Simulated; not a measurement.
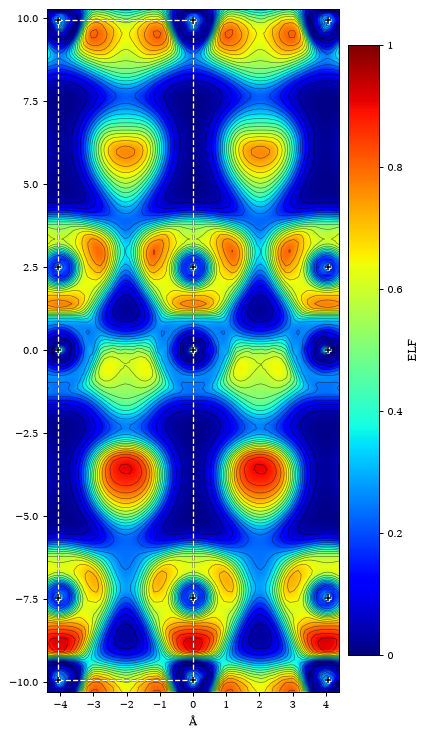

The ELF on a plane through atoms (crosses mark nuclei in the plane).

Computed with DFT PBE, scalar-relativistic, plane waves, PAW.

Candidates:
A. AlGaAs$_{2}$, a = 4.06 Å, b = 4.06 Å, c = 19.87 Å, α = 90.00°, β = 90.00°, γ = 120.00°. Space group R3m; a structure from a database of computed crystals, not necessarily the ambient phase.
B. Al$_{2}$Ru, a = 4.74 Å, b = 8.05 Å, c = 8.84 Å, α = 90.00°, β = 90.00°, γ = 90.00°. Space group Fddd; a structure from a database of computed crystals, not necessarily the ambient phase; computed without spin polarisation.

Q: Which system is this?

A: Candidate A: AlGaAs$_{2}$ on the (100) plane of the conventional cell, which holds Al, Ga and As. Al–As (2.48 Å): the ELF peaks at about 0.90 between the atoms (a covalent bond). Ga–As (2.49 Å): the ELF peaks at about 0.80 between the atoms, as expected for a shared electron pair.

Timing: one of the runs behind this, the PBE cell relaxation (4 atoms in its input), took 58 s on 4 threads of Arm Neoverse V2, with a peak memory of 0.71 GiB. The host was shared, so the time is rough. The program was a development build.
